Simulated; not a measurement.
```xyz
12
Lattice="3.5847 -3.5847 0.0000 3.5847 3.5847 0.0000 0.0000 0.0000 5.1790" Properties=species:S:1:pos:R:3 pbc="T T T"
Zr    3.4885   -0.0962    0.0000
Zr    3.4885    3.4885    0.0000
Zr    1.7923   -1.7923    2.5895
Zr    1.7923    1.7923    2.5895
O     3.5847   -1.7923    1.0419
O     3.5847    1.7923    1.0419
O     3.5847   -1.7923    3.6314
O     3.5847    1.7923    3.6314
O     1.7923    0.0000    1.5477
O     5.3770    0.0000    1.5477
O     1.7923    0.0000    4.1372
O     5.3770    0.0000    4.1372
```

Space group C2; a point of a scan over the structure, not its minimum; changed on purpose from its base cell (atom 1 (Zr) moved by -0.136 A along [1 1 0] and +0.000 A along [0 0 1]); not relaxed (largest force 1.2 eV/Å); PAW files of the earlier set (soft_1).

These are results of DFT PBEsol, scalar-relativistic, plane waves, PAW, not measurements.

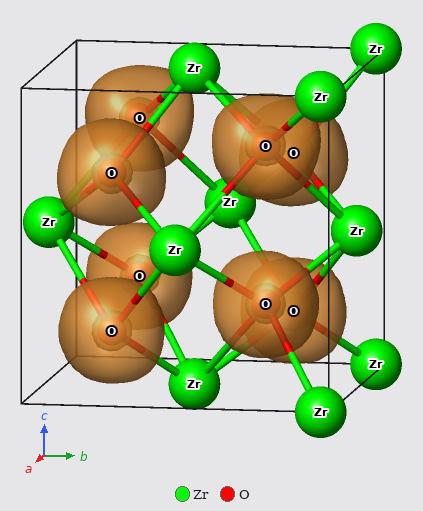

ZrO$_{2}$. Isosurface of the ELF at 0.65 (orange), seen slightly off an axis. Only the valence region is drawn (cores and ρ < 0.01 e/Å³ removed). Sticks mark near contacts.

Q: What do the ELF domains correspond to?

A: The ELF exceeds this value in eight regions wrapped around O (the valence shell of each), counted in one cell of 12 atoms. Any copies at cell faces, edges or corners count once.

Values along the shortest contacts:
Zr–O (1.99 Å): the ELF peaks at about 0.80 in the valence shell of O, 0.6 Å from its nucleus, and drops to about 0.30 between the two atoms; no shared electron pair shows on this line. Zr–O (2.07 Å): the ELF peaks at about 0.85 in the valence shell of O, 0.6 Å from its nucleus, and drops to about 0.25 between the two atoms: no shared electron pair shows on this line.

Q: Does the calculation give a band gap?

A: It is gapped, with a Kohn–Sham gap of 4.1 eV on the k-point mesh (the band edges may lie off the mesh, which would make the gap smaller).

Cost: the PBEsol single point behind this (6 atoms in its input) took 14 s (wall time) on 2 threads of Arm Neoverse N1, with a peak memory of 0.37 GiB. The command was `dft run input.yaml --threads 2 --pin off --max-ram 4096MiB --backend cpu --events-out ev --progress --plain --runs-dir out`. The host was shared, so the time is rough. The program was a development build.
